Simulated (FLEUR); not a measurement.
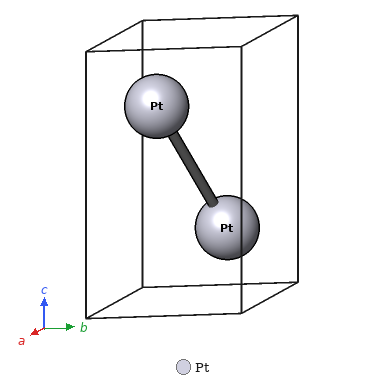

System: Pt, space group P6_3/mmc (No. 194). The picture shows the conventional cell.

The given structure:
```xyz
2
Lattice="2.7607 0.0000 0.0000 -1.3803 2.3908 0.0000 0.0000 0.0000 4.7921" Properties=species:S:1:pos:R:3 pbc="T T T"
Pt    0.0000    1.5939    1.1980
Pt    1.3803    0.7969    3.5941
```

Method: all-electron LAPW DFT, no spin polarisation; energies at scaled volumes of the given cell, shape and fractions fixed, counted from the fit's minimum, third-order Birch-Murnaghan fit (FLEUR MaX-R8.1 (later development tree)). Level: SCAN.

- k mesh: 11×11×6
- occupations: Fermi–Dirac
- smearing width: 0.05 eV
- potentials: all electron
- program settings: basis FLAPW, kmax 4.19 1/bohr

Predict the energy against volume. The volume takes the values 14.87, 15.18, 15.81, 16.45, 16.76 Å³/atom.

A third-order Birch–Murnaghan fit gives V0 = 15.07 Å³/atom, B0 = 287 GPa and B′ = 5.5. The energy is 3 meV/atom at volume 14.87 Å³/atom and 134 meV/atom at 16.76 Å³/atom; the lowest computed point is at volume 15.18 Å³/atom (1 meV/atom), and no other minimum shows.

| volume (Å³/atom) | energy (meV/atom) |
| --- | --- |
| 14.87 | 3 |
| 15.18 | 1 |
| 15.81 | 29 |
| 16.45 | 93 |
| 16.76 | 134 |

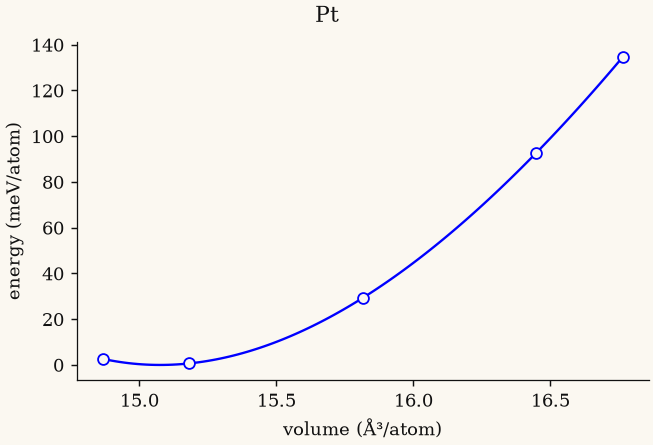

Limits of the calculation: spin-orbit coupling left out, heavy elements; the atomic fractions, and in a volume scan the shape, are frozen while scaling, which makes layered, chain and framework solids too stiff.
